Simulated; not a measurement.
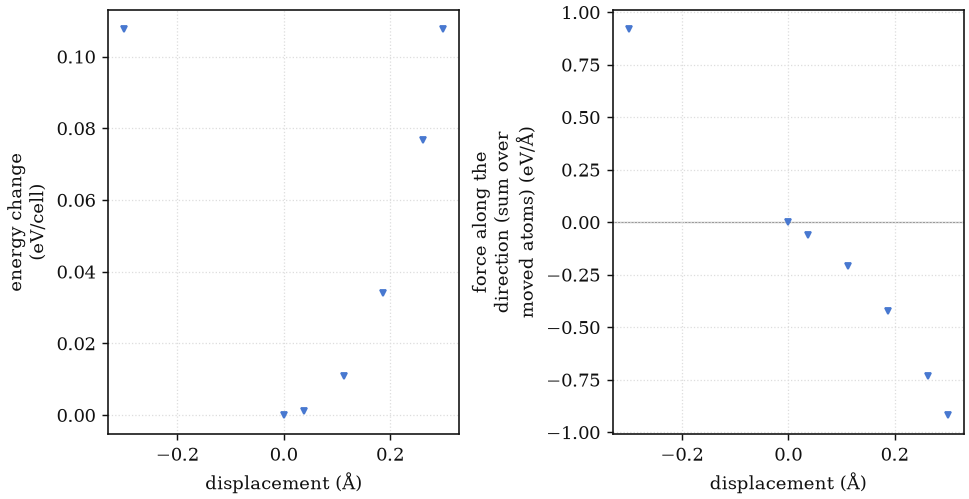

The figure shows the energy change and force along the direction (sum over moved atoms) against displacement for Ti, space group Im-3m (No. 229).

The given structure:
```xyz
8
Lattice="3.2820 3.2820 -3.2820 3.2820 -3.2820 3.2820 -3.2820 -3.2820 -3.2820" Properties=species:S:1:pos:R:3 pbc="T T T"
Ti   -1.6410   -1.6410   -1.6410
Ti    0.0000    0.0000   -3.2820
Ti    0.0000   -3.2820    0.0000
Ti    1.6410   -1.6410   -1.6410
Ti    0.0000    0.0000    0.0000
Ti    1.6410    1.6410   -1.6410
Ti    1.6410   -1.6410    1.6410
Ti    3.2820    0.0000    0.0000
```

Computed with an electronic-structure code: one atom of a crystal moved along a line, all else fixed, by plane-wave density functional theory with PAW datasets, free energies less that of the undisturbed cell; scalar-relativistic. Level: PBEsol, no spin polarisation.

wave cutoff 420 eV; k mesh 10×10×10; occupations Gaussian; smearing width 0.15 eV; k shift (0, 0, 0) (mesh steps); start as given; moved atom 1; direction (0.5774, 0.5774, 0.5774) (Cartesian unit vector).

The points at displacement −0.225, −0.075, 0.15 and 0.3 follow from computed ones by symmetry.

The points at displacement −0.2250 Å, −0.1500 Å, −0.0750 Å, 0.0750 Å, 0.1500 Å and 0.2250 Å are left out of the plot. What values does the calculation give there?

| displacement (Å) | energy change (eV/cell) | force along the direction (sum over moved atoms) (eV/Å) |
| --- | --- | --- |
| −0.2250 | 0.0524 | 0.57 |
| −0.1500 | 0.0204 | 0.30 |
| −0.0750 | 0.0046 | 0.13 |
| 0.0750 | 0.0046 | −0.13 |
| 0.1500 | 0.0204 | −0.30 |
| 0.2250 | 0.0524 | −0.57 |

Caveats: reference crystal is not relaxed.

Time and hardware: 9 of the runs behind this (PBEsol single point; inputs of 8 atoms) took 14 to 46 s of wall time each (median 43 s), on 2 threads of Intel Xeon Platinum 8259CL (Skylake/Cascade Lake). Launch command: `dft run input.yaml --threads 2 --pin off --max-ram 5120MiB --backend cpu --events-out ev --progress --plain --runs-dir out`. The hosts were shared, and the program was a development build.
